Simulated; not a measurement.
```
CELL_PARAMETERS angstrom
3.62700 0.00000 0.00000
0.00000 3.62700 0.00000
0.00000 0.00000 7.45500
ATOMIC_POSITIONS crystal
Ta 0.00000 0.00000 0.00000
Ta 0.50000 0.50000 0.50000
Ni 0.00000 0.50000 0.25000
Ni 0.50000 0.00000 0.75000
Ni 0.50000 0.00000 0.25000
Ni 0.00000 0.50000 0.75000
Ni 0.00000 0.00000 0.50000
Ni 0.50000 0.50000 0.00000
```

Space group I4/mmm; computed pressure about 2 GPa in this cell; the program warned that a starting moment wasn't kept; spin-polarised, but the moments vanished.

Computed with DFT PBE, scalar-relativistic, plane waves, PAW.

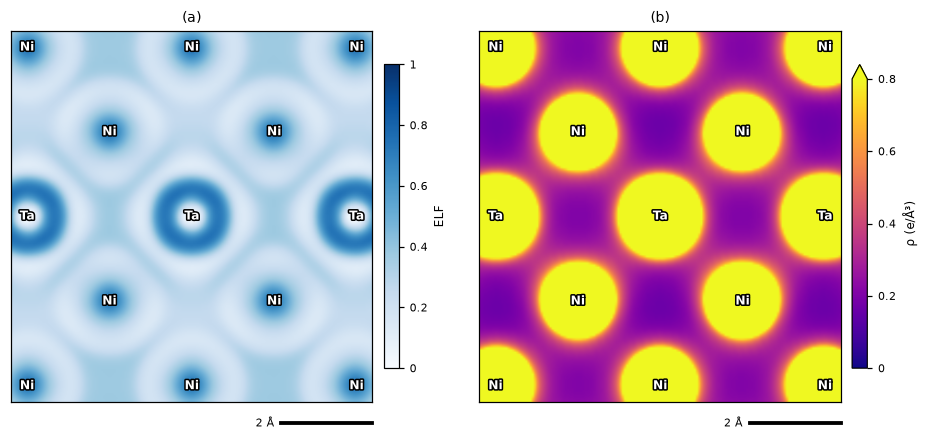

TaNi3. (a) electron localisation function; (b) valence charge density (pseudo) on the (100) plane of the conventional cell.

Core electrons are frozen (PAW), and the valence fields are smoothed inside the atomic spheres.

What do the fields say about this system?

Answer.
- The plane passes through Ta and Ni nuclei.
- Between the atoms the lowest density in this plane is 0.16 e/Å³.
- The features right at Ta and Ni lie inside the PAW spheres, where the map follows smoothed inner orbitals and isn't to be read closely.

The PBE single point behind this (4 atoms in its input) took 2.6 min on one thread of Arm Neoverse V2, with a peak memory of 1.1 GiB. Launch command: `dft run input.yaml --threads 1 --pin off --max-ram 2560MiB --backend cpu --events-out ev --progress --plain --runs-dir out`. The host was shared, and the program was a development build.
